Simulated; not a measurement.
Input

```
crystal:
  lattice:
    - [-2.140184, 2.140184, 9.060064]
    - [2.140184, -2.140184, 9.060064]
    - [2.140184, 2.140184, -9.060064]
  atoms:
    - { symbol: In, position: [0.336756, 0.336756, 0.0] }
    - { symbol: In, position: [0.663244, 0.663244, 0.0] }
    - { symbol: Ga, position: [0.0, 0.0, 0.0] }
    - { symbol: As, position: [0.25, 0.75, 0.5] }
    - { symbol: As, position: [0.575475, 0.075475, 0.5] }
    - { symbol: As, position: [0.924525, 0.424525, 0.5] }
basis:
  ecutwfc: 420
kpoints:
  mp_grid: { grid: [12, 12, 12] }
hamiltonian:
  xc: lda
scf:
  occupations: { method: gaussian, width: 0.1 }
output:
  forces: true
  stress: true
  eigenvalues: true
  write_density: true
  write_potential: true
  elf: true
  volumetric_format: npy
```

Command:

```sh
dft run input.yaml --threads 1 --pin off --max-ram 2560MiB --backend cpu --events-out ev --progress --plain --runs-dir out
```

Below, planes, directions and counts refer to the conventional cell (a = 4.28 Å, b = 4.28 Å, c = 18.12 Å, α = 90.00°, β = 90.00°, γ = 90.00°).

Space group I-4m2; a cell that goes back to a database of computed crystals (as listed there, or changed since), not necessarily the ambient phase; computed pressure about −4 GPa in this cell.

Theory: DFT LDA, scalar-relativistic, plane waves, PAW.

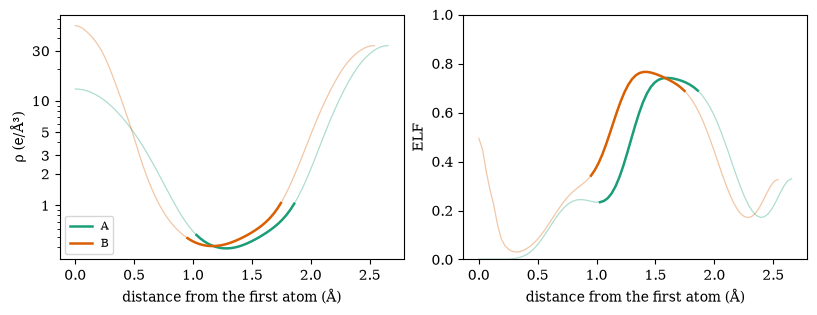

In2GaAs3. Valence electron density and electron localisation function along straight lines between neighbouring atoms. Thin, pale parts lie inside the atomic spheres.

In a PAW calculation such maps are meaningful between the atoms, not at the nuclei.

**Which curve belongs to which contact (Ga–As and In–As)? The first atom named is at distance zero.**

Curve A: In–As (2.66 Å): ρ is about 0.39 e/Å³ halfway; the ELF peaks at about 0.75 between the atoms. Curve B: Ga–As (2.54 Å): ρ is about 0.42 e/Å³ halfway; the ELF peaks at about 0.75 between the atoms.

Time and hardware: the LDA single point behind this (6 atoms in its input) took 2.3 min of wall time on one thread of Intel Xeon at 2.7 GHz, with a peak memory of 1.1 GiB. The host was shared with other jobs. The program was a development build.
